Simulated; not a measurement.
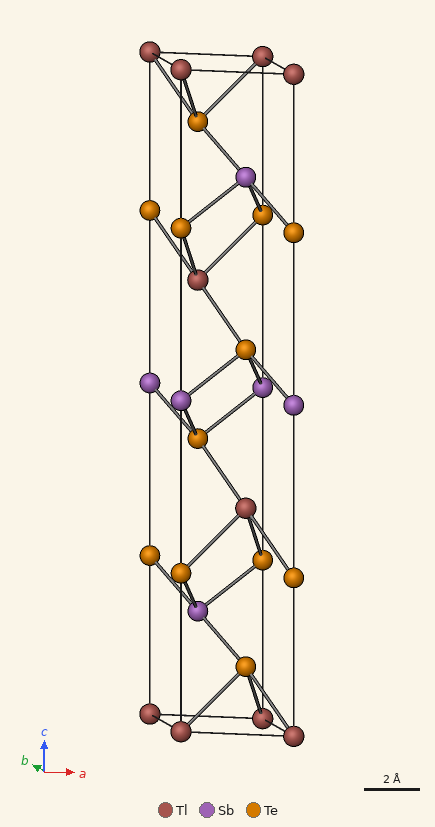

An orthographic ball-and-stick view of the structure, slightly off an axis. The frame is the conventional unit cell; atoms at its boundary are shown with their periodic copies.

Cell constants: a = 4.292 Å, b = 4.292 Å, c = 24.699 Å, α = 90.00°, β = 90.00°, γ = 120.00°.

Bonding distances used: Sb–Te up to 3.60 Å, Te–Tl up to 3.68 Å (cut-off distances).

Count the atoms and give the formula.

TlSbTe₂. The cell holds 3 Tl, 3 Sb, 6 Te, counting shared atoms by their share.

State the space group and its number.

R-3m (No. 166), with Tl on 3a, Sb on 3b and Te on 6c.

Describe the connectivity.

The bonds build a three-dimensional framework.

The structure was taken from a structure as deposited in the Crystallography Open Database. The cell was then strained or its atoms displaced on purpose. It was set up as input for a calculation with the program.

Timing: the PBE single point behind this (4 atoms in its input) was stopped at its time limit after 59 s of wall time on one thread (processor not recorded). The program was a development build.
